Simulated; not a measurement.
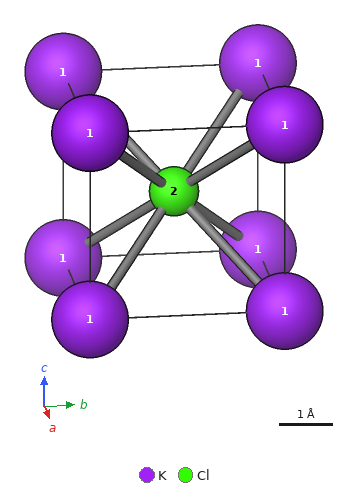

*The structure as given in the input (ball-and-stick view of the cell of the calculation, seen at an oblique angle; atoms are numbered from 1 in the order of the input).*

Near neighbours in the crystal (not all of them lie inside the picture): K has 8 Cl at 3.27 Å; Cl has 8 K at 3.27 Å.

## Band-structure calculation, with input and output: KCl

KCl (Pm-3m, 2 atoms in the cell), computed with DFT, r2SCAN, plane waves, PAW, no spin polarisation.

The structure derives from an entry of the Crystallography Open Database. The geometry comes from this level: r2SCAN (a point of a series of strains). Figures and captions count atoms from 1; the log counts them from 0 in places.

### What the program printed
```
scf.n_extra_bands = 4 over 8 filled bands (N_el = 16.0): the run solves 12 bands
Engine: dft, aarch64-unknown-linux-gnu
Pseudopotentials: kind: paw
Pseudopotential: K, paw, valence charge 9, recommended cutoff 500 eV (meta_gga), K.paw
Pseudopotential: Cl, paw, valence charge 7, recommended cutoff 500 eV (meta_gga), Cl.paw
Functional definition: r2SCAN
  parameter k0 = 0.174
  parameter k1 = 0.065
  parameter a1 = 4.9479
  exchange = r2scan_x(k0 = k0, k1 = k1, a1 = a1)
  correlation = r2scan_c
Crystal: 2 atoms, lattice volume = 53.617 Å³
Basis set: ecut = 500 eV, 1357 PW (Γ), exchange–correlation on 120×120×120 points (64 copies of the dense FFT grid, shifted against one another)
Bands: 12, of which v1, the nominal top of the filled ones, is band 8 counted from 1 (7 counted from 0)
Symmetry: 48 space group operations
Space group: Pm-3m (ITA 221), of the structure as read, at distance tolerance 3.8e-5 Å
k-points: 35 of 512
Non-local potential: K, projectors of the file, l = 0: 3, l = 1: 2, l = 2: 2
Non-local potential: Cl, projectors of the file, l = 0: 2, l = 1: 2, l = 2: 2
PAW form: soft (Blöchl's): semilocal exchange-correlation on the pseudo side does not see the compensation charge
PAW frozen core: K, regenerated for the run's functional (the file was generated under x = pbe(κ = 0.804, μ = 0.2195149727645171), c = pbe(β = 0.06672455060314922))
PAW frozen core: Cl, regenerated for the run's functional (the file was generated under x = pbe(κ = 0.804, μ = 0.2195149727645171), c = pbe(β = 0.06672455060314922))
PAW one-centre angular grid: K, 302 points (default); XC on 160 Gauss nodes
PAW one-centre angular grid: Cl, 302 points (default); XC on 160 Gauss nodes
Initial density: superposition of atomic densities (neutral atoms: chi_scale 0, normalization atom), corrected by the library's trained network
Initial wavefunctions: pseudopotential atomic-orbital guess
Functional: x = r2scan, c = r2scan; τ floored in thin density (d = 2e-4 eV/Å³)
SCF iter   1: F=—  HF=-2630.358760 eV  |F-HF|=—  |Δ(HF+E_count)|=         —  Δρ=4.27e-3  dr2=5.31e-3  dr2_τ=1.46e-3  ethr=1.77e-3  ⟨swp⟩=4.9  Hψ=2340  notcnv=0  defer=31
preconditioner: auto → none  [insulator: Δε(μ)=5.810 eV  Ē_g=16.300 eV  n_scr=6 (ndim 8)  ℏωp=19.0 eV  f_vac=0.003  ε∞_Penn≈2.4]
SCF iter   2: F=—  HF=-2630.374445 eV  |F-HF|=—  |Δ(HF+E_count)|=   1.57e-2  Δρ=1.76e-3  dr2=7.07e-4  dr2_τ=7.06e-5  ethr=3.32e-5  ⟨swp⟩=2.7  Hψ=1064  notcnv=0  defer=58
SCF iter   3: F=—  HF=-2630.374497 eV  |F-HF|=—  |Δ(HF+E_count)|=   5.19e-5  Δρ=4.49e-4  dr2=4.55e-5  dr2_τ=1.05e-5  ethr=4.42e-6  ⟨swp⟩=2.7  Hψ=713  notcnv=0  defer=64
SCF iter   4: F=—  HF=-2630.374502 eV  |F-HF|=—  |Δ(HF+E_count)|=   5.61e-6  Δρ=8.25e-5  dr2=1.62e-6  dr2_τ=9.69e-7  ethr=2.85e-7  ⟨swp⟩=2.1  Hψ=560  notcnv=0  defer=38
iter 5 did not close the SCF: its close was put off for the readings that it lacked (scf_convergence_deferred on its scf_iter line)
SCF iter   5: F=-2630.374503 eV  HF=-2630.374503 eV  |F-HF|=2.74e-8  |Δ(HF+E_count)|=   5.75e-7  Δρ=1.19e-5  dr2=2.17e-8  dr2_τ=8.22e-9  ethr=1.01e-8  ⟨swp⟩=2.5  Hψ=670  notcnv=0  defer=48
SCF iter   6: F=-2630.374503 eV  HF=-2630.374503 eV  |F-HF|=4.53e-10  |Δ(HF+E_count)|=   3.05e-8  Δρ=1.77e-6  dr2=1.19e-9  dr2_τ=1.49e-10  ethr=1.36e-10  ⟨swp⟩=8.3  Hψ=3329  notcnv=0
SCF 1 converged in 6 iterations: F = -2630.374503 eV  dr2 = 1.19e-9
  greatest PAW one-centre occupation: 0.989 electrons in one spin orbital (limit 2), on the K atom at site 0 (counted from 0), in its partial waves of l = 0
```

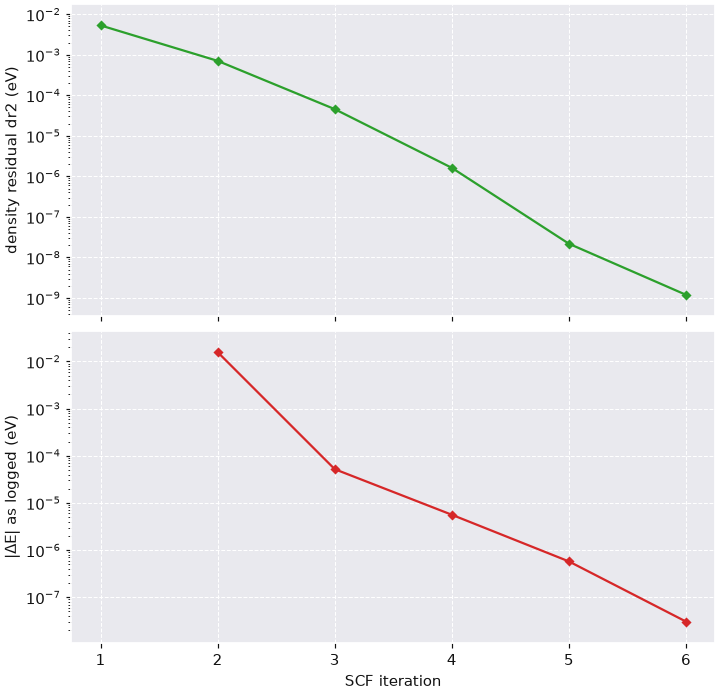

*Convergence of the self-consistent field: density residual dr2 and size of the energy change against the SCF iteration.*

The residual falls at every step.

```
NSCF: frozen V_eff on 5 k-points
SCF converged after 6 iterations
Free energy (F): -2630.374503 eV
Harris-Foulkes:  -2630.374503 eV  (|F-HF|=4.53e-10)
Internal energy: -2630.374503 eV  (E = F + TS)
E sigma→0 (E₀):  -2630.374503 eV
Fermi energy:    2.178022 eV
--- Per-component energies (eV) ---
  E_band       = -124.579351
  E_kinetic    = 415.724417
  E_local      = -735.215075  (includes V_loc(G=0)·N_el)
  E_nonlocal   = 40.787460
  E_hartree    = 239.325076
  E_xc         = -239.060341
  E_vxc        = -322.388425  (∫ρ·V_xc dr)
  E_paw        = -1454.410377  (= ΣΔE_a)
  E_vpaw       = -20.444555  (= ΣTr[D̂ρ^β])
  E_aug_tail   = 0.000031  (compensation charges beyond the density's cutoff)
  E_vtau       = 18.307425  (kinetic-family band-sum trace: ∫τ·v_τ [+ j·A + Jᵃ·Aᵃ] dr)
  E_ewald      = -897.193102
  E_core_change = -0.332592  (= ΣΔE_core)
  E_smearing   = -0.000000  (= −TS)
  E_closure    = 0.000000  (closes the sum)
  Σ components = -2630.374503   (vs F -2630.374503, Δ=0.00e0)
--- Forces (eV/Å), atoms counted from 1 ---
  atom   1  K     -0.00000000    -0.00000000     0.00000000
  atom   2  Cl     0.00000000     0.00000000     0.00000000
  max |Σ_I F_I| component: 1.48e-30 eV/Å
--- Stress (GPa, compression-positive) ---
        0.001187       0.000000       0.000000
        0.000000       0.001187      -0.000000
        0.000000       0.000000       0.001187
  P = ⅓ Tr σ = 0.0012 GPa (0.012 kbar)
--- Band table (eV; the first three rows and the last of 35) ---
  k-point 0: bands = ["-26.8348", "-11.0494", "-9.4423", "-9.4423", "-9.4423", "1.9630", "1.9630", "1.9630", "7.9807", "9.2589", "9.2589", "13.6979"]
  k-point 1: bands = ["-26.8313", "-11.0692", "-9.4369", "-9.4369", "-9.4280", "1.6532", "1.9606", "1.9606", "8.3578", "9.3957", "9.6155", "13.6410"]
  k-point 2: bands = ["-26.8230", "-11.1197", "-9.4237", "-9.4237", "-9.3875", "1.0160", "1.9544", "1.9544", "9.2359", "9.7906", "10.4948", "13.5599"]
  k-point 34: bands = ["-26.7690", "-10.5752", "-9.6376", "-9.6376", "-9.6376", "0.7202", "0.7202", "0.7202", "11.7865", "11.7865", "11.7865", "13.1134"]
```

### File bands.tsv
```
# k_distance	band_0	band_1	band_2	band_3	band_4	band_5	band_6	band_7	band_8	band_9	band_10	band_11
# fermi_ev = 2.178022
# lock_threshold_ev = 1e-6
# [0, 0, 0] at k_distance = 0.000000
# [0, 0.5, 0] at k_distance = 0.833135
# [0.5, 0.5, 0] at k_distance = 1.666270
# [0.5, 0.5, 0.5] at k_distance = 2.499405
# [0, 0.5, 0.5] at k_distance = 3.332540
# levels_relative_to = fermi_ev
# free_energy_ev = -2630.374503
# largest_residual_norms_ev = 1.072e-3 4.001e-4 2.288e-4 1.203e-3 3.145e-4 1.482e-3 1.912e-3 1.963e-3 6.516e-4 6.179e-4 1.306e-3 1.340e-3
0.000000	-29.012798	-13.227466	-11.620367	-11.620367	-11.620367	-0.215060	-0.215060	-0.215060	5.802724	7.080869	7.080869	11.519829
0.833135	-28.989165	-13.374338	-11.582945	-11.582945	-11.495286	-1.904726	-0.233750	-0.233750	8.558849	8.713236	9.317594	10.733851
1.666270	-28.967519	-12.919975	-11.881838	-11.881838	-11.555506	-1.295719	-1.295719	0.000000	6.844719	8.075196	9.689269	9.689269
2.499405	-28.947017	-12.753213	-11.815583	-11.815583	-11.815583	-1.457794	-1.457794	-1.457794	9.608431	9.608431	9.608431	10.935329
3.332540	-28.967519	-12.919975	-11.881838	-11.881838	-11.555506	-1.295719	-1.295719	0.000000	6.844719	8.075196	9.689269	9.689269
```

### File rho_z.tsv
```
# z_ang	rho[e/angstrom^3]
# format = dft-planar-average/11
# lattice	3.770808593	0.000000000	0.000000000
# lattice	0.000000000	3.770808593	0.000000000
# lattice	0.000000000	0.000000000	3.770808593
# sites	2
# site	19	0.000000000	0.000000000	0.000000000
# site	17	1.885404297	1.885404297	1.885404297
0.000000	5.002151e-1
0.125694	4.869463e-1
0.251387	4.463138e-1
0.377081	3.807304e-1
0.502774	3.022197e-1
0.628468	2.294980e-1
0.754162	1.782806e-1
0.879855	1.555187e-1
1.005549	1.607411e-1
1.131243	1.897458e-1
1.256936	2.354211e-1
1.382630	2.848667e-1
1.508323	3.223796e-1
1.634017	3.399867e-1
1.759711	3.426277e-1
1.885404	3.415973e-1
2.011098	3.426277e-1
2.136792	3.399867e-1
2.262485	3.223796e-1
2.388179	2.848667e-1
2.513872	2.354211e-1
2.639566	1.897458e-1
2.765260	1.607411e-1
2.890953	1.555187e-1
3.016647	1.782806e-1
3.142340	2.294980e-1
3.268034	3.022197e-1
3.393728	3.807304e-1
3.519421	4.463138e-1
3.645115	4.869463e-1
```

### File v_z.tsv
```
# z_ang	v_es[eV]	v_tot[eV]
# format = dft-planar-average/11
# xc	r2scan
# density_cutoff_ev	2000
# datasets	K=:simpson_from_first_knot:soft:shift=0	Cl=:simpson_from_first_knot:soft:shift=0
# lattice	3.770808593	0.000000000	0.000000000
# lattice	0.000000000	3.770808593	0.000000000
# lattice	0.000000000	0.000000000	3.770808593
# sites	2
# site	19	0.000000000	0.000000000	0.000000000
# site	17	1.885404297	1.885404297	1.885404297
0.000000	-6.850113e-1	-1.014515e1
0.125694	-4.841278e-1	-9.924957e0
0.251387	1.082911e-1	-8.946537e0
0.377081	1.050976e0	-7.520685e0
0.502774	2.253329e0	-6.071138e0
0.628468	3.548233e0	-4.584503e0
0.754162	4.706239e0	-3.293082e0
0.879855	5.501907e0	-2.392048e0
1.005549	5.792489e0	-2.157971e0
1.131243	5.479714e0	-2.642308e0
1.256936	4.645037e0	-3.869683e0
1.382630	3.568349e0	-5.526288e0
1.508323	2.522370e0	-7.032258e0
1.634017	1.681473e0	-8.189388e0
1.759711	1.136441e0	-8.938288e0
1.885404	9.470930e-1	-9.205949e0
2.011098	1.136441e0	-8.938288e0
2.136792	1.681473e0	-8.189388e0
2.262485	2.522370e0	-7.032258e0
2.388179	3.568349e0	-5.526288e0
2.513872	4.645037e0	-3.869683e0
2.639566	5.479714e0	-2.642308e0
2.765260	5.792489e0	-2.157971e0
2.890953	5.501907e0	-2.392048e0
3.016647	4.706239e0	-3.293082e0
3.142340	3.548233e0	-4.584503e0
3.268034	2.253329e0	-6.071138e0
3.393728	1.050976e0	-7.520685e0
3.519421	1.082911e-1	-8.946537e0
3.645115	-4.841278e-1	-9.924957e0
```

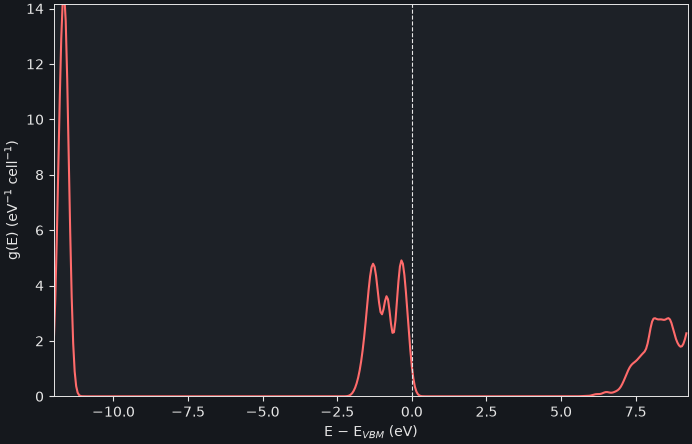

*Density of states (the curve is built from the levels of the k mesh with Gaussians 0.3 eV wide, which also blur the band edges), with energies from the valence-band top.*

There is a gap of 5.80 eV on the k-point mesh. Small ripples come from the finite k-point mesh.

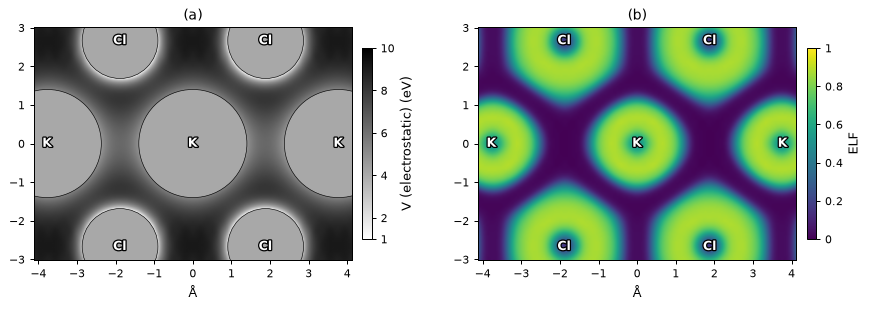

*(a) electrostatic potential energy of an electron; (b) ELF on the (011̄) plane of the conventional cell. Grey discs, where drawn, cover atomic cores.*

Atoms in the plane: K and Cl. The strong features right at K lie inside the PAW spheres (semicore, d or f shells) and say nothing about bonding. Outside the cores the potential energy rises away from the atoms and is highest about 1.9 Å from the nearest atoms; outside the discs it spans about 7 eV, and its zero is arbitrary. The plotted fields are those of the smooth pseudo-waves, so they aren't physical inside the PAW spheres.

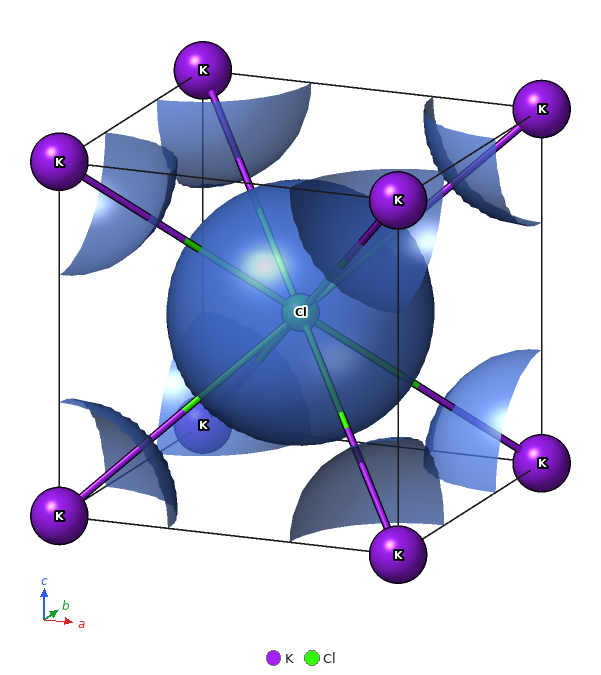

*Isosurface of the valence electron density at 0.15 e/Å³ (blue), seen slightly off an axis. Sticks mark near contacts. The outline is the cell set on symmetry axes.*

At this value the density breaks into separate islands; it holds about 85 % of the electrons treated as valence (semicore included). It is pinched off along the K–Cl (3.27 Å) contacts. On the grid the lowest density along these lines, outside the cores, is 0.06 e/Å³ (K–Cl, 3.27 Å).

This output came from the following input.

### Input
```yaml
crystal:
  lattice:
    - [3.7708085932, 0.0, 0.0]
    - [0.0, 3.7708085932, 0.0]
    - [0.0, 0.0, 3.7708085932]
  atoms:
    - { symbol: K, position: [0.0, 0.0, 0.0] }
    - { symbol: Cl, position: [0.5, 0.5, 0.5] }
kpoints:
  mp_grid: { grid: [8, 8, 8] }
  band_path:
    path:
      - [0.0, 0.0, 0.0]
      - [0.0, 0.5, 0.0]
      - [0.5, 0.5, 0.0]
      - [0.5, 0.5, 0.5]
      - [0.0, 0.5, 0.5]
    npoints: 1
hamiltonian:
  xc: r2scan
scf:
  occupations: { method: fixed }
  n_extra_bands: 4
output:
  forces: true
  stress: true
  eigenvalues: true
  write_density: true
  write_potential: true
  elf: true
  volumetric_format: npy
```

Run as:
```bash
dft run input.yaml --threads 4 --pin off --max-ram 4608MiB --backend cpu --events-out ev --progress --plain --runs-dir out
```

### Key numbers

| quantity | value |
| --- | --- |
| outcome | converged |
| space group (tolerance 0.01 Å) | Pm-3m (221) |
| electrons treated | 16 |
| free energy | −2630.3745 eV |
| Fermi energy | 2.178 eV |
| gap on the k-point mesh | 5.80 eV |
| pressure | 0.00 GPa |
| largest force (length of the vector) | under 0.001 eV/Å |
| hardware | 4 threads of Arm Neoverse V1, 24 GiB of memory available, shared host |
| wall time | 1.5 s (CPU time 5.1 s) |
| peak memory | 0.43 GiB |
